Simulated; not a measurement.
CuPd. A set of calculations on one system.

Space group Pm-3m; the calculation finds a residual pressure of about 4 GPa at this fixed cell.

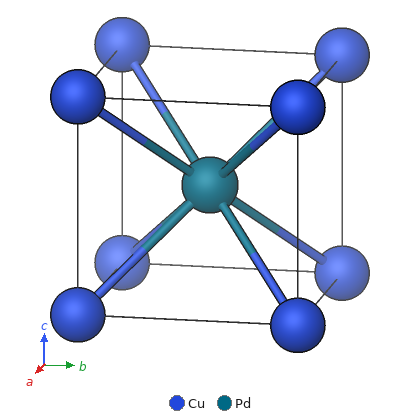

The conventional cell.

Input file:

```
crystal:
  lattice:
    - [2.988, 0.0, 0.0]
    - [0.0, 2.988, 0.0]
    - [0.0, 0.0, 2.988]
  atoms:
    - { symbol: Cu, position: [0.0, 0.0, 0.0] }
    - { symbol: Pd, position: [0.5, 0.5, 0.5] }
basis:
  ecutwfc: 420
  fft_grid_basis: typed
kpoints:
  mp_grid: { grid: [12, 12, 12] }
hamiltonian:
  xc: pbe
  pseudopotentials: { kind: paw }
scf:
  occupations: { method: gaussian, width: 0.05 }
output:
  forces: true
  stress: true
  eigenvalues: true
  bader: true
  write_density: true
  volumetric_format: npy
  elf: true
```

Launched as:

```sh
dft run input.yaml --threads 1 --pin off --max-ram 2560MiB --backend cpu --events-out ev --progress --plain --runs-dir out
```

The picture shows the conventional cell (a = 2.99 Å, b = 2.99 Å, c = 2.99 Å, α = 90.00°, β = 90.00°, γ = 90.00°).

The calculation used an electronic-structure code, DFT PBE, scalar-relativistic, plane waves, PAW.

Core electrons are frozen (PAW), so the maps are meaningful between the atoms, not at the nuclei.

### 1. Bonding charge

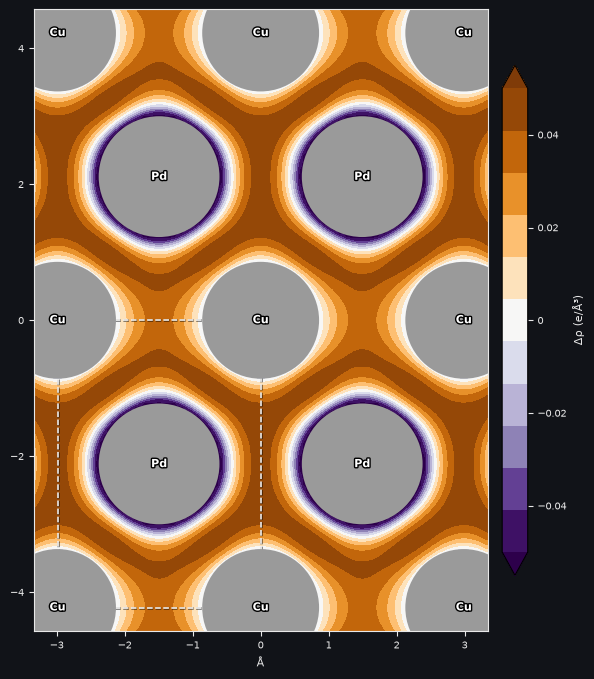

Deformation density (self-consistent density less superposed neutral spherical atoms): a map on the (101) plane of the conventional cell, with grey discs over the atomic cores. Cores are masked to 0.9 Å (Cu) and 0.9 Å (Pd).

> Where does charge go when the atoms form this crystal?

Cu–Pd (2.59 Å): Δρ is +0.04 e/Å³ at the midpoint.
Cu–Cu (2.99 Å): Δρ is +0.04 e/Å³ at the midpoint.
Pd–Pd (2.99 Å): Δρ is +0.05 e/Å³ at the midpoint.
Over the whole cell, outside the masked cores, the largest gain, 0.05 e/Å³, lies 1.6 Å from a palladium nucleus and 1.6 Å from a copper one, and the largest loss lies at the edge of the masked core of Pd.
In all about 0.32 e an atom is rearranged against the free atoms.

### 2. One group of states

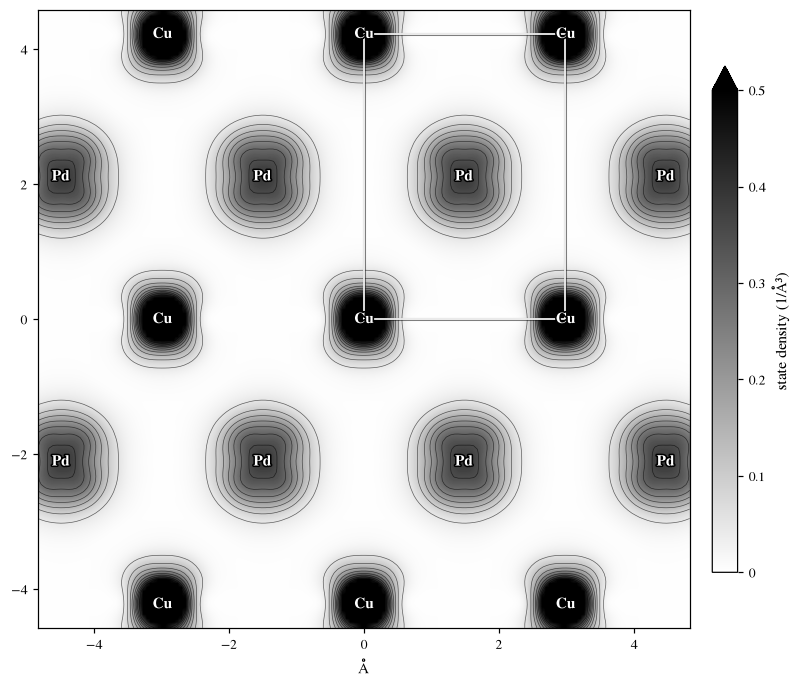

Density of the Kohn–Sham states from −0.25 to +0.25 eV about the Fermi level (the states at the Fermi level), scaled to one electron a cell: a map on the (11̄0) plane of the conventional cell.

> Describe these states.

Projected on a minimal set of atomic orbitals (Löwdin), they are Pd 4d (60 %) and Cu 3d (35 %).
- In space (atomic cells sized by Bader volumes) the density divides as Pd about 60 % and Cu about 40 %.
- It nearly vanishes midway along the shortest Cu–Pd contact.
- It nearly vanishes midway along the shortest Cu–Cu contact.

### 3. Moving an atom

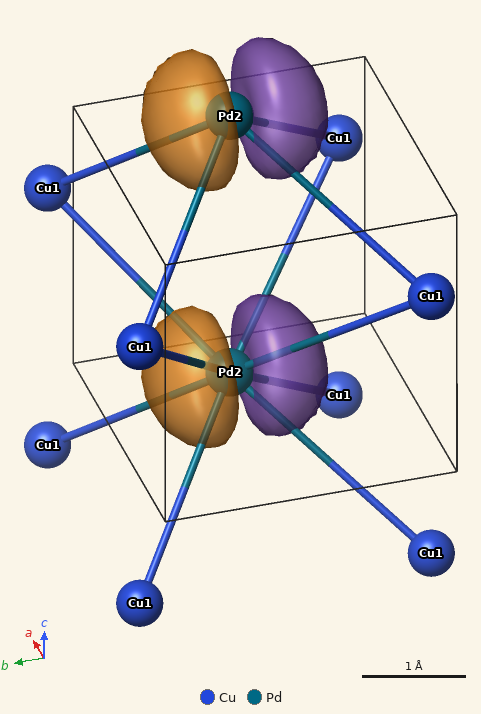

CuPd: one atom of the 2-atom cell (and its periodic copies) was moved a little. Density after less density before, orange at +0.6 and purple at −0.6 e/Å³, seen at an oblique angle; cell a = 2.99 Å, b = 2.99 Å, c = 2.99 Å, α = 90.00°, β = 90.00°, γ = 90.00°. The lobes lie largely inside the PAW sphere, where the density is a smoothed one.

> Find the displaced atom and its direction.

Pd2 moved towards the orange lobe, to the left in the picture. In the run the shift was 0.10 Å along [0 1 0] in the axes of the cell drawn.

> What restoring force does the calculation give for this move?

The force on it changes by 0.69 eV/Å along the move, against it: a stiffness of about 6.9 eV/Å² for this sublattice shift.

### 4. Change of volume

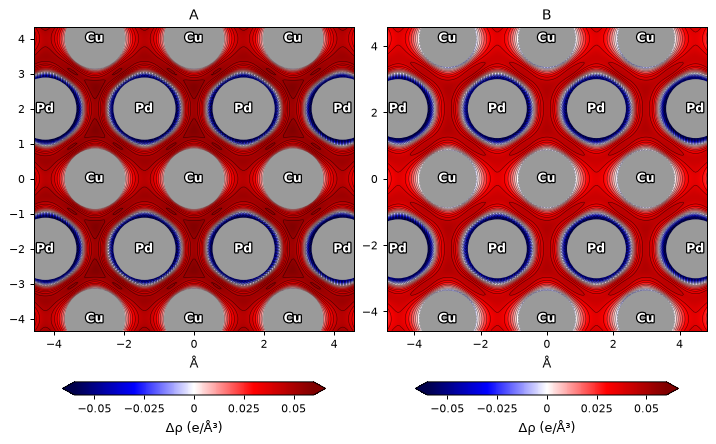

CuPd: deformation density on the (101̄) plane of the conventional cell at two volumes, with the same fractional coordinates and one colour scale. Grey discs cover the cores.

> Which panel is the larger cell, by how much, and what changes?

B is the larger cell: A has 85 % of the volume of B.
From B to A, Cu–Pd goes from 2.59 to 2.45 Å, and Δρ at its midpoint from +0.04 to +0.05 e/Å³.
From B to A, Cu–Cu goes from 2.99 to 2.83 Å, and Δρ at its midpoint from +0.04 to +0.05 e/Å³.
From B to A, Pd–Pd goes from 2.99 to 2.83 Å, and Δρ at its midpoint from +0.046 to +0.052 e/Å³.
The pressure is 4 GPa in B and 48 GPa in A.
The rearranged charge is 0.32 e an atom in B and 0.32 e in A.

### 5. Putting it together

The two pressures give a mean stiffness −ΔP/Δln V of about 267 GPa over this range, with the atoms held at their fractional positions.

Run times: 20 s (base cell), 4.6 s (state densities), 32 s (moved atom) and 22 s (scaled cell), on 1 thread of Arm Neoverse N1, on a shared host.
